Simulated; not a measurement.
Geometry relaxation, with input and output: Ti (part 2 of 2)

The same run, continued: Ti (I4/mmm, 2 atoms in the cell); DFT r2SCAN, scalar-relativistic, plane waves, PAW, no spin polarisation; cutoff 500 eV, 16×16×16 k-mesh, Gaussian smearing of 0.1 eV. The structure derives from an entry of the Crystallography Open Database. It belongs to a series of runs on one base structure; here: uniaxial strain along c, a, b and atoms relaxed: +3.0 %.

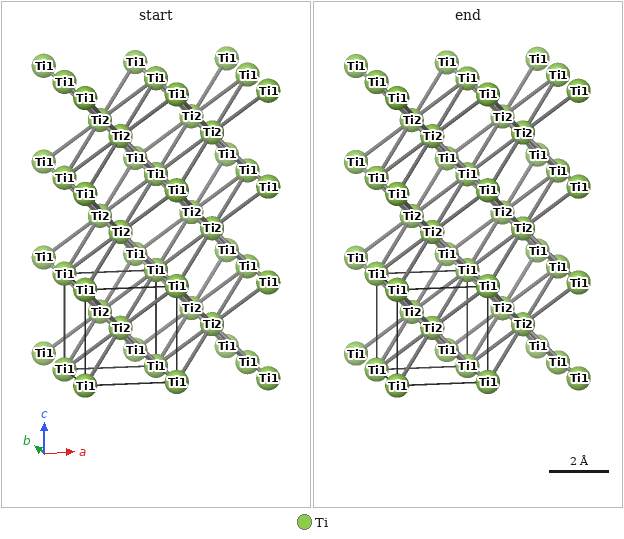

Fig. 1: Before (left) and after (right) the relaxation, at one scale (ball-and-stick view of the cell of the calculation, repeated 2 × 2 × 3, seen slightly off an axis). The atoms keep their places relative to the cell (all moves are under 0.005 Å). Cell: a = b 3.227 → 3.199 Å (−0.9 %), c stays at 3.349 Å. Volume −1.8 %. Among the contacts that change: Ti1–Ti2 2.831 → 2.814 Å. The space group stays I4/mmm (No. 139). The energy falls by 2.0 meV per atom in 3 geometry steps. All forces vanish by symmetry, so only the cell relaxes. Pressure: −1.49 GPa at the start and 0.49 GPa at the end. A last SCF at the same geometry on a re-selected plane-wave basis shifts the energy by +0.2 meV per atom. (Atoms are counted from 1 in the order of the input.)

```
basis re-selected at this cell: Δ(F+E_penalty+E_count) = +3.153e-4 eV, ΔP = -0.009 GPa vs the last step (what re-selecting the basis moved, of the pressure what is left beyond the Pulay correction that the steps carried, after the strain that the cell walked since its last selection, with what the two solves' SCF thresholds leave and, on support functions, any second-order correction that the steps lacked; it is no measure of the basis error at this ecutwfc). This SCF's stress stands 1.14e-2 GPa from its target on what of the cell is left free (relax.cell.stress_tol is 1.50e-2 GPa) and its largest allowed force component is 4.98e-30 eV/Å (relax.f_tol is 8.00e-3 eV/Å): within both
SCF converged after 6 iterations
Free energy (F): -5008.482819 eV
Harris-Foulkes:  -5008.482819 eV  (|F-HF|=2.73e-12)
Internal energy: -5008.460785 eV  (E = F + TS)
E sigma→0 (E₀):  -5008.471802 eV
Entropy (-TS):   -0.022034 eV (-11.017 meV/atom)
Fermi energy:    13.350788 eV
--- Per-component energies (eV) ---
  E_band       = -334.969333
  E_kinetic    = 545.759354
  E_local      = -1604.594725  (includes V_loc(G=0)·N_el)
  E_nonlocal   = 15.162317
  E_hartree    = 658.352395
  E_xc         = -185.711481
  E_vxc        = -265.517827  (∫ρ·V_xc dr)
  E_paw        = -2113.788432  (= ΣΔE_a)
  E_vpaw       = -360.787376  (= ΣTr[D̂ρ^β])
  E_aug_tail   = 0.000175  (compensation charges beyond the density's cutoff)
  E_vtau       = 18.303973  (kinetic-family band-sum trace: ∫τ·v_τ [+ j·A + Jᵃ·Aᵃ] dr)
  E_ewald      = -2323.133475
  E_core_change = -0.506914  (= ΣΔE_core)
  E_smearing   = -0.022034  (= −TS)
  E_closure    = -0.000000  (closes the sum)
  Σ components = -5008.482819   (vs F -5008.482819, Δ=0.00e0)
--- Forces (eV/Å), atoms counted from 1 ---
  atom   1  Ti     0.00000000     0.00000000     0.00000000
  atom   2  Ti     0.00000000    -0.00000000     0.00000000
  max |Σ_I F_I| component: 2.53e-28 eV/Å
--- Stress (GPa, compression-positive) ---
       -0.011365       0.000000       0.000000
        0.000000      -0.011365       0.000000
        0.000000       0.000000       1.498271
  P = ⅓ Tr σ = 0.4918 GPa (4.918 kbar)
--- Band table (eV; the first three rows and the last of 405) ---
  k-point 0: bands = ["-45.5622", "-45.3202", "-20.8701", "-20.8060", "-20.8060", "-20.3402", "-20.3402", "-20.3369", "6.9512", "10.9738", "11.0925", "14.3850", "14.3850", "14.7430", "16.0780", "16.4910"]
  k-point 1: bands = ["-45.5596", "-45.3222", "-20.8689", "-20.8013", "-20.8013", "-20.3462", "-20.3445", "-20.3445", "7.0180", "11.0028", "11.1300", "14.3841", "14.3841", "14.7663", "16.0154", "16.5037"]
  k-point 2: bands = ["-45.5520", "-45.3283", "-20.8650", "-20.7876", "-20.7876", "-20.3732", "-20.3572", "-20.3572", "7.2160", "11.0811", "11.2420", "14.3838", "14.3838", "14.8354", "15.8322", "16.5394"]
  k-point 404: bands = ["-45.4060", "-45.4060", "-20.7093", "-20.7093", "-20.7093", "-20.7093", "-20.6768", "-20.6768", "12.5595", "12.5595", "12.7258", "12.7258", "12.7258", "12.7258", "16.6430", "16.6430"]
--- Relaxed structure (4 steps of the walk, 4 accepted, 1 SCFs on fresh bases) ---
  F+E_penalty+E_count = -5008.48281894 eV   max|allowed force component| = 4.980e-30 eV/Å   (the final SCF, on the basis selected at the relaxed cell)
  cell:  # Å, volume = 34.2698 Å³
    - [3.198717271908253, -1.5527100910535124e-97, 0.0]
    - [-1.5527100910535124e-97, 3.198717271908253, 0.0]
    - [0.0, 0.0, 3.3493434385]
  atoms:
    - { symbol: Ti, position: [0.0, 0.0, 0.0] }
    - { symbol: Ti, position: [0.5, 0.5, 0.5000000000000001] }
```

Trajectory as extended XYZ (Å, eV, eV/Å), 5 frames, from step=1 to step=5:
```
2
Lattice="3.2274 0.0000 0.0000 0.0000 3.2274 0.0000 0.0000 0.0000 3.3493" Properties=species:S:1:pos:R:3:forces:R:3 step=1 energy=-5008.47904 pressure_GPa=-1.49
Ti    0.0000    0.0000    0.0000    0.0000   0.0000   0.0000
Ti    1.6137    1.6137    1.6747    0.0000   0.0000   0.0000
2
Lattice="3.1781 0.0000 0.0000 0.0000 3.1781 0.0000 0.0000 0.0000 3.3493" Properties=species:S:1:pos:R:3:forces:R:3 step=2 energy=-5008.48137 pressure_GPa=2.02
Ti    0.0000    0.0000    0.0000    0.0000   0.0000   0.0000
Ti    1.5890    1.5890    1.6747    0.0000   0.0000   0.0000
2
Lattice="3.1993 0.0000 0.0000 0.0000 3.1993 0.0000 0.0000 0.0000 3.3493" Properties=species:S:1:pos:R:3:forces:R:3 step=3 energy=-5008.48312 pressure_GPa=0.46
Ti    0.0000    0.0000    0.0000    0.0000   0.0000   0.0000
Ti    1.5997    1.5997    1.6747    0.0000   0.0000   0.0000
2
Lattice="3.1987 0.0000 0.0000 0.0000 3.1987 0.0000 0.0000 0.0000 3.3493" Properties=species:S:1:pos:R:3:forces:R:3 step=4 energy=-5008.48313 pressure_GPa=0.50
Ti    0.0000    0.0000    0.0000    0.0000   0.0000   0.0000
Ti    1.5994    1.5994    1.6747    0.0000   0.0000   0.0000
2
Lattice="3.1987 0.0000 0.0000 0.0000 3.1987 0.0000 0.0000 0.0000 3.3493" Properties=species:S:1:pos:R:3:forces:R:3 step=5 energy=-5008.48282 pressure_GPa=0.49
Ti    0.0000    0.0000    0.0000    0.0000   0.0000   0.0000
Ti    1.5994    1.5994    1.6747    0.0000   0.0000   0.0000
```

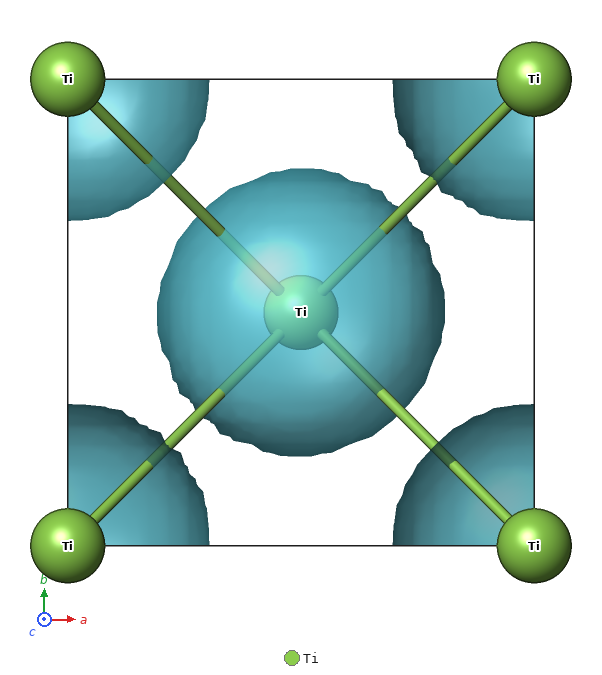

Fig. 2: Isosurface of the valence charge density (pseudo) at 0.4 e/Å³ (cyan), seen along the c axis. Sticks mark near contacts. The outline is the cell set on symmetry axes. At this value the density breaks into separate islands; it holds about 75 % of the electrons treated as valence (semicore included). It is pinched off along the Ti–Ti (2.81 Å) contacts. On the grid the lowest density along these lines, outside the cores, is 0.19 e/Å³ (Ti–Ti, 2.81 Å). The plotted fields are those of the smooth pseudo-waves, so they aren't physical inside the PAW spheres.

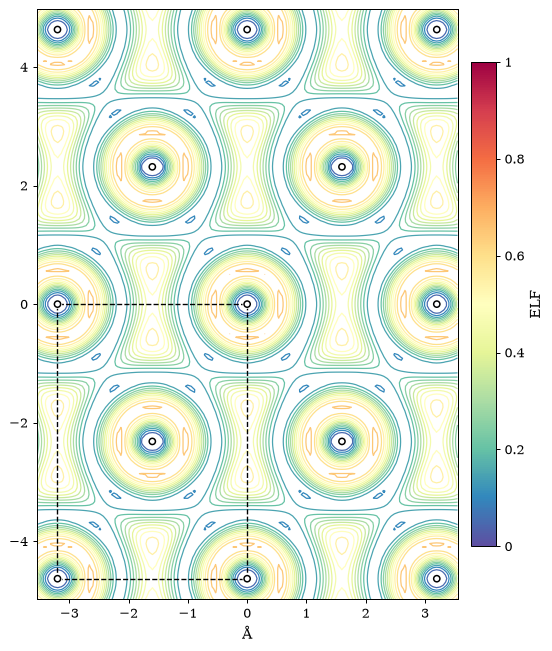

Fig. 3: Electron localisation function on the (101̄) plane of the conventional cell. Circles mark the nuclei in the plane (Ti). Atoms in the plane: Ti. Ti–Ti (2.81 Å): the ELF is about 0.15 at the midpoint; no localised pair between them. The strong features right at Ti lie inside the PAW spheres (semicore, d or f shells) and say nothing about bonding.

This output came from the following input.

Input:
```yaml
crystal:
  lattice:
    - [3.227401323, 0.0, 0.0]
    - [0.0, 3.227401323, 0.0]
    - [0.0, 0.0, 3.3493434385]
  atoms:
    - { symbol: Ti, position: [0.0, 0.0, 0.0] }
    - { symbol: Ti, position: [0.5, 0.5, 0.5] }
basis:
  ecutwfc: 500
kpoints:
  mp_grid: { grid: [16, 16, 16] }
hamiltonian:
  xc: r2scan
scf:
  occupations: { method: gaussian, width: 0.1 }
output:
  forces: true
  stress: true
  eigenvalues: true
  write_density: true
  write_potential: true
  elf: true
  volumetric_format: npy
relax:
  adjacent_minimum: "off"
  f_tol: 0.008
  max_steps: 40
  cell: { stress_tol: 0.015, fix: [c, angles] }
```

Launched with:
```bash
dft run input.yaml --threads 1 --pin off --max-ram 2560MiB --backend cpu --events-out ev --progress --plain --runs-dir out
```

Results in brief:

```json
{"quantity": "outcome", "value": "converged"}
{"quantity": "space group (tolerance 0.01 Å)", "value": "I4/mmm (139)"}
{"quantity": "electrons treated", "value": "24"}
{"quantity": "free energy", "value": "−5008.4828 eV"}
{"quantity": "Fermi energy", "value": "13.351 eV"}
{"quantity": "gap on the k-point mesh", "value": "none (metallic)"}
{"quantity": "pressure", "value": "0.49 GPa"}
{"quantity": "final volume", "value": "34.27 Å³"}
{"quantity": "largest force (length of the vector) at the end", "value": "under 0.001 eV/Å"}
{"quantity": "final cell", "value": "a = 3.199 Å, b = 3.199 Å, c = 3.349 Å, α = 90.00°, β = 90.00°, γ = 90.00°"}
{"quantity": "hardware", "value": "1 thread of AMD EPYC (Zen 3), 189 GiB of memory available, shared host"}
{"quantity": "wall time", "value": "4.3 min"}
{"quantity": "peak memory", "value": "0.63 GiB"}
```
